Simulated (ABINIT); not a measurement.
## Ga: geometry relaxation

Ga (C2/c, 2 atoms in the cell), computed with Kohn-Sham DFT of a periodic cell, PBE with D4, JTH PAW PBE v2.0, no spin polarisation (ABINIT 10.8.3).

The structure derives from an entry of the Crystallography Open Database. The input holds or restrains some coordinates.

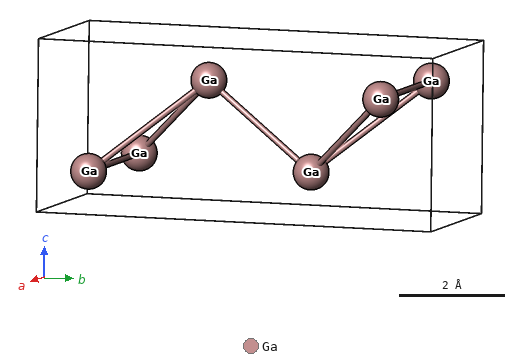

Figure 1. The structure as given in the input (ball-and-stick view of the cell 2 times as large as that of the calculation, set on its symmetry axes, seen slightly off an axis). An atom can appear more than once, as a periodic image. Near neighbours in the periodic cell (some may lie outside the picture): Ga has 8 Ga at 2.69 to 2.92 Å.

## Input file
```python
import json, os
import numpy as np
from ase.constraints import FixSymmetry
from ase.optimize import BFGS
from ase.filters import FrechetCellFilter
from ase.units import GPa
from ase.calculators.mixing import SumCalculator
from dftd4.ase import DFTD4
from ase.calculators.abinit import Abinit, AbinitProfile
from ase import Atoms

atoms = Atoms(['Ga', 'Ga'],
              cell=[[1.383, -4.0265, 0.0], [1.383, 4.0265, 0.0], [-0.1174474948, 0.0, 3.3299294416]],
              scaled_positions=[[0.131, 0.869, 0.75], [0.869, 0.131, 0.25]],
              pbc=True)

profile = AbinitProfile(command='abinit', pp_paths=[os.path.abspath('pseudos')])
params = dict(
    pps='pawxml', xc='PBE',
    chksymtnons=0,
    tolsym=1e-05,
    ecut=462.5936,
    pawecutdg=925.1871,
    pawxcdev=0,
    kptopt=1,
    ngkpt=[6, 6, 5],
    nshiftk=1,
    shiftk=[0.0, 0.0, 0.0],
    ixc=11,
    nband=17,
    occopt=3,
    tsmear=0.05,
    nstep=100,
    tolvrs=1e-09,
    prtwf=0,
    prtden=0,
    ecutsm=0.5,
)

atoms.calc = SumCalculator([Abinit(profile=profile, directory='run', **params), DFTD4(method='pbe')])
atoms.set_constraint(FixSymmetry(atoms, symprec=1e-4))
opt = BFGS(FrechetCellFilter(atoms), trajectory='opt.traj')
converged = opt.run(fmax=0.05, steps=30)
print('converged', converged)
print('cell (A)', np.round(atoms.cell[:], 5).tolist())
energy = atoms.get_potential_energy()
forces = atoms.get_forces()
stress = atoms.get_stress()
print(f'energy {energy:.6f} eV')
print('forces (eV/A)')
print(np.round(forces, 5))
print('stress (GPa, Voigt, tension positive)', np.round(stress / GPa, 4))
json.dump(dict(energy=energy, forces=forces.tolist(), stress=stress.tolist(), cell=atoms.cell.tolist(), frac=atoms.get_scaled_positions(wrap=False).tolist()), open('results.json', 'w'))
```

## File abinit.in
```
chksymtnons 0
ecut 462.5936 eV
ecutsm 0.5
ixc 11
kptopt 1
natom 2
nband 17
ngkpt
6 6 5
nshiftk 1
nsppol 1
nstep 100
occopt 3
pawecutdg 925.1871 eV
pawxcdev 0
prtden 0
prtwf 0
shiftk
0.0 0.0 0.0
tolsym 1e-05
tolvrs 1e-09
tsmear 0.05 eV
#Definition of the unit cell
acell
1.00000000000000 1.00000000000000 1.00000000000000 Angstrom
rprim
1.45170411373090 -3.81381339853008 -0.00308430369330
1.45170411373090 3.81381339853008 -0.00308430369330
-0.13250293420608 0.00000000000000 3.24914157822618
chkprim 0 # Allow non-primitive cells
#Definition of the atom types
ntypat 1
znucl 31
#Enumerate different atomic species
typat
 1 1
pseudos "./pseudos/Ga.GGA_PBE-JTH.xml"
#Definition of the atoms
xcart
2.55552749831276 5.22923133807580 4.59916230591853
2.68072462657241 -5.22923133807579 1.52916844246001
chkexit 1 # abinit.exit file in the running directory terminates after the current SCF
```

Machine: 1 thread of Arm Neoverse V1, 24 GiB of memory available, shared host.

Command:
```bash
python run.py
```

## Output
```
Step          Energy          fmax
BFGS:    0    -4304.493842        0.459527
BFGS:    1    -4304.499343        0.417808
BFGS:    2    -4304.525769        0.458360
BFGS:    3    -4304.528876        0.441037
BFGS:    4    -4304.493011        0.850352
BFGS:    5    -4304.553204        0.075252
BFGS:    6    -4304.554470        0.039570
converged True
cell (A) [[1.4517, -3.81381, -0.00308], [1.4517, 3.81381, -0.00308], [-0.1325, 0.0, 3.24914]]
energy -4304.554470 eV
forces (eV/A)
[[-0.      -0.03152 -0.     ]
 [ 0.       0.03152  0.     ]]
stress (GPa, Voigt, tension positive) [ 0.3484 -0.0783 -0.0148 -0.      0.0506  0.    ]
```

## Trajectory as extended XYZ (Å, eV, eV/Å), 7 frames, from step=0 to step=6
```
2
Lattice="1.3830 -4.0265 0.0000 1.3830 4.0265 0.0000 -0.1174 0.0000 3.3299" Properties=species:S:1:pos:R:3:forces:R:3 step=0 energy=-4304.49384
Ga    1.2949    2.9716    2.4974    0.0000  -0.1768   0.0000
Ga    1.3536   -2.9716    0.8325    0.0000   0.1768   0.0000
2
Lattice="1.3833 -4.0133 0.0006 1.3833 4.0133 0.0006 -0.1160 0.0000 3.3224" Properties=species:S:1:pos:R:3:forces:R:3 step=1 energy=-4304.49934
Ga    1.2963    2.9593    2.4924    0.0000  -0.1659   0.0000
Ga    1.3543   -2.9593    0.8312    0.0000   0.1659   0.0000
2
Lattice="1.3906 -3.8673 0.0078 1.3906 3.8673 0.0078 -0.0993 0.0000 3.2381" Properties=species:S:1:pos:R:3:forces:R:3 step=2 energy=-4304.52577
Ga    1.3161    2.8235    2.4364    0.0000  -0.0345   0.0000
Ga    1.3658   -2.8235    0.8173    0.0000   0.0345   0.0000
2
Lattice="1.3948 -3.8655 0.0070 1.3948 3.8655 0.0070 -0.1017 0.0000 3.2399" Properties=species:S:1:pos:R:3:forces:R:3 step=3 energy=-4304.52888
Ga    1.3185    2.8214    2.4370    0.0000  -0.0408   0.0000
Ga    1.3694   -2.8214    0.8170    0.0000   0.0408   0.0000
2
Lattice="1.5391 -3.7290 -0.0164 1.5391 3.7290 -0.0164 -0.1743 0.0000 3.2532" Properties=species:S:1:pos:R:3:forces:R:3 step=4 energy=-4304.49301
Ga    1.4084    2.6827    2.4234    0.0000   0.0138   0.0000
Ga    1.4956   -2.6827    0.7968    0.0000  -0.0138   0.0000
2
Lattice="1.4420 -3.8259 -0.0016 1.4420 3.8259 -0.0016 -0.1278 0.0000 3.2500" Properties=species:S:1:pos:R:3:forces:R:3 step=5 energy=-4304.55320
Ga    1.3461    2.7797    2.4359    0.0000  -0.0505   0.0000
Ga    1.4100   -2.7797    0.8109    0.0000   0.0505   0.0000
2
Lattice="1.4517 -3.8138 -0.0031 1.4517 3.8138 -0.0031 -0.1325 0.0000 3.2491" Properties=species:S:1:pos:R:3:forces:R:3 step=6 energy=-4304.55447
Ga    1.3523    2.7672    2.4338    0.0000  -0.0315   0.0000
Ga    1.4186   -2.7672    0.8092    0.0000   0.0315   0.0000
```

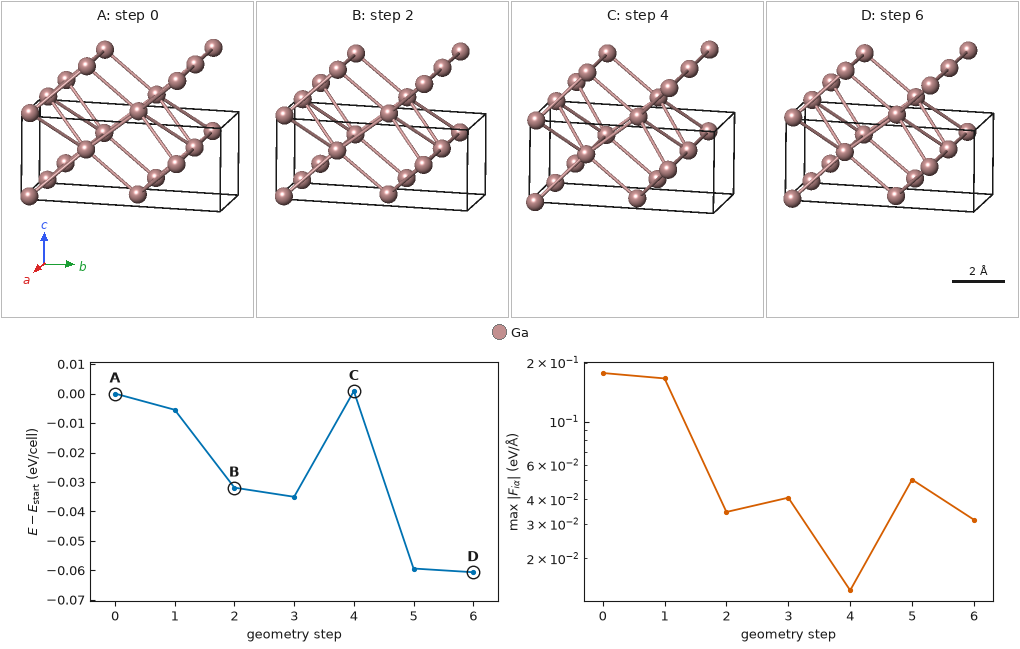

Figure 2. Frames of the restrained relaxation (ball-and-stick view of the cell 2 times as large as that of the calculation, set on its symmetry axes, repeated 2 × 1 × 2, seen slightly off an axis) above the curves, on which the letters mark them (steps are counted from 0).

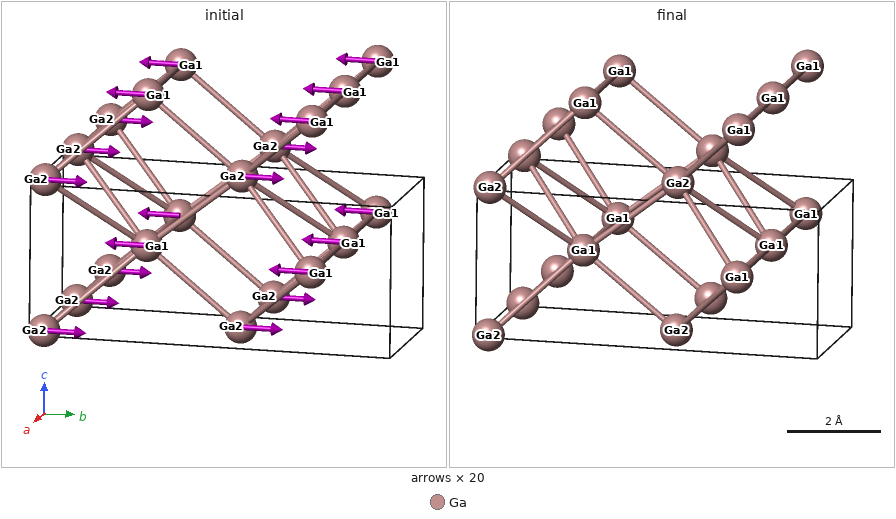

Figure 3. Before (left) and after (right) the restrained relaxation, at one scale (ball-and-stick view of the cell 2 times as large as that of the calculation, set on its symmetry axes, repeated 2 × 1 × 2, seen slightly off an axis). The pink arrows give the displacements (without the part carried along by the change of the cell), magnified 20 times. After 6 geometry steps the energy has fallen by 60.6 meV per cell of the calculation. Largest force component: 0.18 eV/Å at the start, 0.032 eV/Å at the end. The largest moves relative to the cell, 0.047 Å, are those of Ga1 and Ga2. The drawn cell changes as follows: a 2.766 → 2.903 Å (+5.0 %), b 8.053 → 7.628 Å (−5.3 %), c 3.332 → 3.252 Å (−2.4 %), β 92.0° → 92.5°; the volume changes by −3.0 %. Among the contacts that change: Ga1–Ga1 2.766 → 2.903 Å, Ga1–Ga2 2.863 → 2.740 Å. The space group stays C2/c (No. 15). (Atoms are counted from 1 in the order of the input.)

## Key numbers

```csv
quantity,value
outcome,converged under the restraints of the input
space group (tolerance 0.01 Å),C2/c (15)
electrons treated,26
free energy,−4304.5542 eV
dispersion energy,−1.0031 eV
gap on the k-point mesh,none (metallic)
pressure,−0.09 GPa
final volume,35.97 Å³
"largest force (length of the vector) at the end, held atoms and coordinates included",0.032 eV/Å
final cell,"a = 4.081 Å, b = 4.081 Å, c = 3.252 Å, α = 90.87°, β = 90.87°, γ = 138.32°"
wall time,3.1 min
peak memory,0.11 GiB
```
